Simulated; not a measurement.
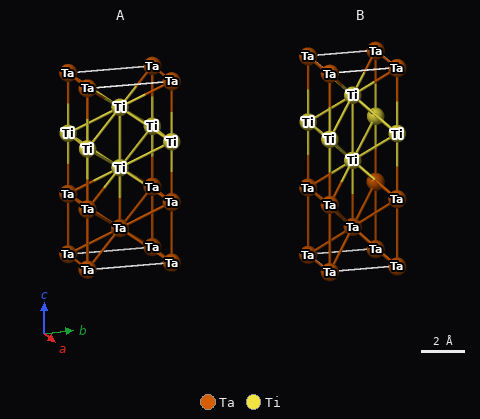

Two geometries of crystalline TaTi (set up in Pmmm), drawn at one scale. One is the start of a relaxation, the other its converged end. The picture is a ball-and-stick view of the cell of the calculation, seen slightly off an axis.

The calculation used DFT PBE, scalar-relativistic, plane waves, PAW. (plane-wave cutoff 420 eV; k-point mesh 12 × 8 × 4; occupations gaussian; smearing width 0.1 eV; no spin polarisation; cell and atoms relaxed; force threshold 0.01 eV/Å; at most 45 steps)

Question: Which one is relaxed?

Answer: Structure B is the relaxed one. Case: superlattice of 3 and 3 planes along [1 1 0]. After 14 accepted moves (18 points after the start) the energy has fallen by 0.542 eV per cell of the calculation. Largest force component: 0.64 eV/Å at the start, 0.00052 eV/Å at the end. The pressure goes from 0.61 to 0.00 GPa. The line search rejected the trial steps at points 1, 8 of the run, counted from 0. The SCF was repeated twice at an unchanged geometry on a basis and grid sized afresh for the cell, which shifted the energy by 11.4 meV per cell of the calculation at most. The largest moves relative to the cell, 0.028 Å, are those of Ta atoms. By element the largest moves are Ta 0.028 Å, Ti 0.024 Å. The drawn cell changes as follows: a 2.947 → 3.297 Å (+11.9 %), b 4.168 → 3.338 Å (−19.9 %), c 8.841 → 9.674 Å (+9.4 %); the volume changes by −1.9 %. Some distances before and after: Ta–Ta 4.168 → 3.338 Å, Ti–Ti 2.947 → 3.297 Å, Ta–Ta 2.947 → 3.297 Å, Ta–Ti 2.947 → 3.249 Å. The space group stays Pmmm (No. 47).

The PBE cell relaxation behind this (6 atoms in its input) took 4.1 min (wall time) on 2 threads of Arm Neoverse V2. The command was `dft run input.yaml --threads 2 --pin off --max-ram 5120MiB --backend cpu --events-out ev --progress --plain --runs-dir out`. The host was shared, so the time is rough. The program was a development build.
